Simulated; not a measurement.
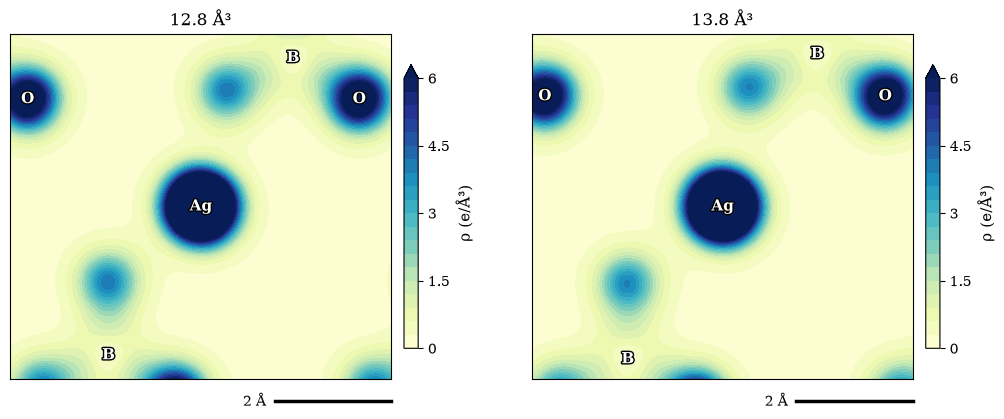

Ag$_{3}$BO$_{3}$. The valence pseudo-density of cells scaled evenly to different volumes (given per atom above each panel), on the (010) plane of each (indices in the axes of the cell below), at one length scale and on one colour scale.

Level of theory: Kohn-Sham DFT of a periodic cell, PBE, built-in PAW large core.

Core electrons are frozen (PAW), and the valence fields are smoothed inside the atomic spheres.

The largest cell:

```
CELL_PARAMETERS angstrom
4.96529 2.86671 1.13357
-4.96529 2.86671 1.13357
0.00000 -5.73343 1.13357
ATOMIC_POSITIONS crystal
Ag 0.49950 0.00000 0.50050
Ag 0.00000 0.50050 0.49950
Ag 0.50050 0.49950 0.00000
O 0.13800 0.00000 0.86200
O 0.00000 0.86200 0.13800
O 0.86200 0.13800 0.00000
B 0.00000 0.00000 0.00000
```

| volume (Å³/atom) | B–O contact in the plane (Å) | ρ at its midpoint (e/Å³) | pressure (GPa) | 
| --- | --- | --- | --- |
| 12.79 | 1.335 | 2.279 | 15.9 | 
| 13.31 | 1.353 | ? | ? | 
| 13.83 | 1.370 | 2.098 | 4.4 | 

**Estimate the missing row, and compare with the calculation.**

Over the known rows ln ρ falls by 2.36 per Å of B–O distance (the line through the two), which gives 2.184 e/Å³ at 1.353 Å; the calculation gives 2.184 e/Å³. For the pressure, a straight line in volume between the neighbouring rows gives 10.1 GPa; the calculation gives 9.5, lower because pressure rises ever faster on compression.

Run times: 3 timed runs behind this (PBE single point; inputs of 7 atoms) took 11 to 14 s of wall time each, on 4 threads of Intel Xeon Platinum 8259CL (Skylake/Cascade Lake). Launch command: `dft run input.yaml --threads 4 --pin off --max-ram 10240MiB --backend cpu --events-out ev --progress --plain --runs-dir out`. The hosts were shared with other jobs. The program was a development build.
